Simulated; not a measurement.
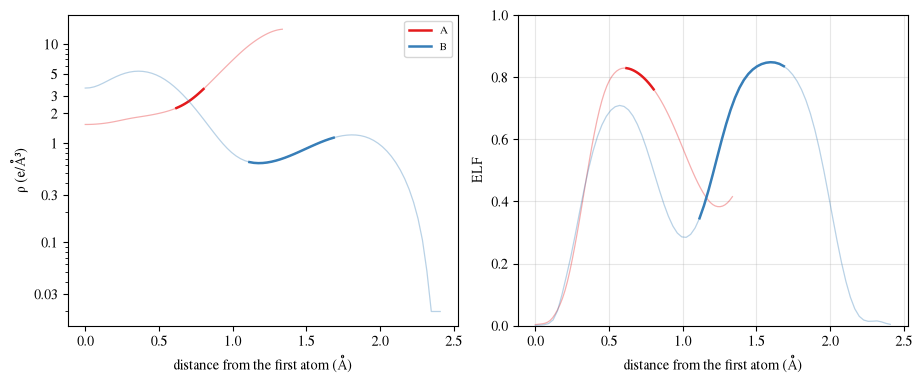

*W$_{4}$CS$_{8}$F$_{4}$ (slab). Valence charge density (pseudo) and electron localisation function along straight lines between neighbouring atoms. Thin, pale parts lie inside the atomic spheres.*

Method: DFT PBE+D3(BJ), scalar-relativistic, plane waves, PAW.

In a PAW calculation such maps are meaningful between the atoms, not at the nuclei.

> Which curve belongs to which contact (C–F and W–S)? The first atom named is at distance zero.

Curve A: C–F (1.34 Å): ρ is about 2.5 e/Å³ halfway; the ELF peaks at about 0.85 between the atoms (a shared but strongly polarised pair). Curve B: W–S (2.41 Å): ρ at the midpoint is about 0.63 e/Å³; the ELF peaks at about 0.85 in the valence shell of S, 0.8 Å from its nucleus, and is about 0.50 at the midpoint.

Cost: the PBE+D3(BJ) relaxation behind this (17 atoms in its input) needed 2.4 min of wall time on 4 threads of Arm Neoverse V2, with a peak memory of 1.7 GiB. The host was shared, so the time is rough. The program was a development build.
